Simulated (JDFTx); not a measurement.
Single-point calculation at one volume of an equation of state, with input and output: Ge

System: Ge (Fd-3m, 2 atoms in the cell).
Method: Kohn-Sham DFT of a periodic cell, PBE, PseudoDojo-SR-PBE-0.5-standard, no spin polarisation (JDFTx 1.7.0 (patched build)).

The structure derives from an entry of the Crystallography Open Database. It belongs to a series of runs on one base structure; here: volume scaled by 0.94.

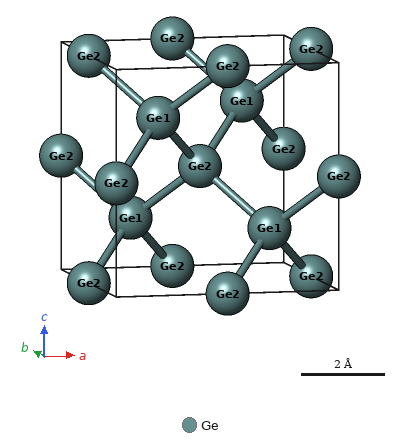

**Figure 1.** The structure (ball-and-stick view of the cell 4 times as large as that of the calculation, set on its symmetry axes, seen slightly off an axis; atoms are numbered from 1 in the order of the input). Near neighbours in the crystal (not all of them lie inside the picture): Ge has 4 Ge at 2.40 Å.

**Summary**

```csv
quantity,value
outcome,converged
space group (tolerance 0.01 Å),Fd-3m (227)
electrons treated,28
free energy,−4349.0100 eV
Fermi energy,10.644 eV
gap on the k-point mesh,0.38 eV
pressure,9.14 GPa
largest force (length of the vector),under 0.001 eV/Å
hardware,"1 thread of Arm Neoverse V1, 24 GiB of memory available, shared host"
wall time,2.2 min
peak memory,0.13 GiB
```

**Notes**

Points of doubt noted for this run: empty levels loose. The cell is under a pressure of 9.1 GPa at this level, so it is not at its equilibrium volume.

**Input file**
```
lattice \
    0.0000000000     5.2367352216     5.2367352216 \
    5.2367352216     0.0000000000     5.2367352216 \
    5.2367352216     5.2367352216     0.0000000000
coords-type Lattice
ion Ge     0.7500000000     0.7500000000     0.7500000000 1
ion Ge     0.5000000000     0.5000000000     0.5000000000 1

ion-species pseudo/Ge.upf
elec-cutoff 39
elec-ex-corr gga-PBE
kpoint-folding 8 8 8
elec-smearing Fermi 0.0018374661
elec-n-bands 21
electronic-SCF nIterations 100 energyDiffThreshold 1e-08
electronic-minimize nIterations 30 energyDiffThreshold 1e-7
forces-output-coords Cartesian

dump-name run.$VAR
dump End Ecomponents EigStats BandEigs Kpoints Forces Stress ElecDensity Dtot KEdensity
```

Run as:
```bash
jdftx -c 1 -i Ge.in -o Ge.out
```

**The program's output**
```
*************** JDFTx 1.7.0 (patched build) ***************

Input parsed successfully to the following command list (including defaults):
[... the input with its defaults ...]

---------- Setting up symmetries ----------

Found 48 point-group symmetries of the bravais lattice
Found 48 space-group symmetries with basis
Applied RMS atom displacement 0 bohrs to make symmetries exact.

---------- Initializing the Grid ----------
R =
[            0      5.23674      5.23674  ]
[      5.23674            0      5.23674  ]
[      5.23674      5.23674            0  ]
unit cell volume = 287.218
G =
[  -0.599914   0.599914   0.599914  ]
[   0.599914  -0.599914   0.599914  ]
[   0.599914   0.599914  -0.599914  ]
Minimum fftbox size, Smin = [  44  44  44  ]
Chosen fftbox size, S = [  48  48  48  ]

---------- Exchange Correlation functional ----------
Initalized PBE GGA exchange.
Initalized PBE GGA correlation.

---------- Setting up pseudopotentials ----------
Width of ionic core gaussian charges (only for fluid interactions / plotting) set to 0

Reading pseudopotential file 'pseudo/Ge.upf':
  'Ge' pseudopotential, 'PBE' functional
  Generated using ONCVPSP code by D. R. Hamann
  14 valence electrons, 3 orbitals, 6 projectors, 1001 radial grid points, with lMax = 2
    3D    l: 2   occupation: 10.0   eigenvalue: -1.077154
    4S    l: 0   occupation:  2.0   eigenvalue: -0.431124
    4P    l: 1   occupation:  2.0   eigenvalue: -0.143154
  Core radius for overlap checks: 1.83 bohrs.

Initialized 1 species with 2 total atoms.

Folded 1 k-points by 8x8x8 to 512 k-points.

---------- Setting up k-points, bands, fillings ----------
Reduced to 29 k-points under symmetry.
Computing the number of bands and number of electrons
Calculating initial fillings.
nElectrons:  28.000000   nBands: 21   nStates: 29

----- Setting up reduced wavefunction bases (one per k-point) -----
average nbasis = 3342.205 , ideal nbasis = 3341.202

---------- Setting up ewald sum ----------
Optimum gaussian width for ewald sums = 2.378435 bohr.
Real space sum over 1331 unit cells with max indices [  5  5  5  ]
Reciprocal space sum over 2197 terms with max indices [  6  6  6  ]

---------- Allocating electronic variables ----------
Initializing wave functions:  linear combination of atomic orbitals
Note: number of bands (21) exceeds available atomic orbitals (18)
Ge pseudo-atom occupations:   s ( 2 )  p ( 2 )  d ( 10 )
	FillingsUpdate:  mu: +0.399063462  nElectrons: 28.000000
LCAOMinimize: Iter:   0  F: -159.7769836999574125  |grad|_K:  4.252e-05  alpha:  1.000e+00
	FillingsUpdate:  mu: +0.399041385  nElectrons: 28.000000
LCAOMinimize: Iter:   1  F: -159.7769951870497778  |grad|_K:  6.384e-07  alpha:  9.937e-01  linmin: -1.428e-02  cgtest:  2.308e-01
LCAOMinimize: Encountered beta<0, resetting CG.
[... 16 lines of inner loops ...]
LCAOMinimize: 	Step failed to reduce F after 3 attempts. Quitting step.
LCAOMinimize: 	Undoing step.
LCAOMinimize: 	Step failed along negative gradient direction.
LCAOMinimize: Probably at roundoff error limit. (Stopping)

-------- Electronic minimization -----------
Will mix electronic density at each iteration.
	FillingsUpdate:  mu: +0.399043081  nElectrons: 28.000000
	FillingsUpdate:  mu: +0.382963644  nElectrons: 28.000000
SCF: Cycle:  0   F: -159.821978174935708   dF: -4.498e-02   |Residual|: 4.936e-02   |deigs|: 1.840e-01
	FillingsUpdate:  mu: +0.385709275  nElectrons: 28.000000
SCF: Cycle:  1   F: -159.822977160853583   dF: -9.990e-04   |Residual|: 2.795e-02   |deigs|: 5.935e-03
	FillingsUpdate:  mu: +0.390370166  nElectrons: 28.000000
SCF: Cycle:  2   F: -159.823161498748107   dF: -1.843e-04   |Residual|: 4.478e-03   |deigs|: 4.844e-03
	FillingsUpdate:  mu: +0.390572949  nElectrons: 28.000000
SCF: Cycle:  3   F: -159.823168438167244   dF: -6.939e-06   |Residual|: 2.023e-03   |deigs|: 8.721e-04
	FillingsUpdate:  mu: +0.391092492  nElectrons: 28.000000
SCF: Cycle:  4   F: -159.823170274382875   dF: -1.836e-06   |Residual|: 6.205e-04   |deigs|: 6.034e-04
	FillingsUpdate:  mu: +0.391137451  nElectrons: 28.000000
SCF: Cycle:  5   F: -159.823170523517234   dF: -2.491e-07   |Residual|: 3.952e-04   |deigs|: 1.580e-04
	FillingsUpdate:  mu: +0.391142568  nElectrons: 28.000000
SCF: Cycle:  6   F: -159.823170572942985   dF: -4.943e-08   |Residual|: 4.600e-05   |deigs|: 9.879e-05
	FillingsUpdate:  mu: +0.391151624  nElectrons: 28.000000
SCF: Cycle:  7   F: -159.823170580664595   dF: -7.722e-09   |Residual|: 3.014e-05   |deigs|: 8.304e-05
	FillingsUpdate:  mu: +0.391151601  nElectrons: 28.000000
SCF: Cycle:  8   F: -159.823170582804210   dF: -2.140e-09   |Residual|: 1.233e-05   |deigs|: 5.140e-05
SCF: Converged (|Delta E|<1.000000e-08 for 2 iters).

Setting wave functions to eigenvectors of Hamiltonian

# Stress tensor in Cartesian coordinates [Eh/a0^3]:
[ -0.000310742            0            0  ]
[            0 -0.000310742            0  ]
[            0            0 -0.000310742  ]

# Ionic positions in lattice coordinates:
ion Ge   0.750000000000000   0.750000000000000   0.750000000000000 1
ion Ge   0.500000000000000   0.500000000000000   0.500000000000000 1

# Forces in Cartesian coordinates:
force Ge   0.000000000000000  -0.000000000000000   0.000000000000000 1
force Ge   0.000000000000000  -0.000000000000000  -0.000000000000000 1

# Energy components:
   Eewald =     -100.8082681263786782
       EH =       54.1225436998403708
     Eloc =     -128.1975017314460104
      Enl =      -94.1726889373136657
      Exc =      -43.6931914939783823
 Exc_core =       18.8142561067412899
       KE =      134.1116864380403229
-------------------------------------
     Etot =     -159.8231640444947459
       TS =        0.0000065383094581
-------------------------------------
        F =     -159.8231705828042095

IonicMinimize: Iter:   0  F: -159.823170582804210  |grad|_K:  4.167e-36
IonicMinimize: Converged (|grad|_K<1.000000e-04).

#--- Lowdin population analysis ---
# oxidation-state Ge +0.022 +0.022

Dumping 'run.eigStats' ...
	eMin: -0.535251 at state 19 ( [ +0.000000 +0.375000 -0.375000 ] spin 0 )
	HOMO: +0.384739 at state 0 ( [ +0.000000 +0.000000 +0.000000 ] spin 0 )
	mu  : +0.391152
	LUMO: +0.398608 at state 4 ( [ +0.000000 +0.000000 +0.500000 ] spin 0 )
	eMax: +0.908781 at state 19 ( [ +0.000000 +0.375000 -0.375000 ] spin 0 )
	HOMO-LUMO gap: +0.013870
	Optical gap  : +0.022473 at state 0 ( [ +0.000000 +0.000000 +0.000000 ] spin 0 )
Done!
```
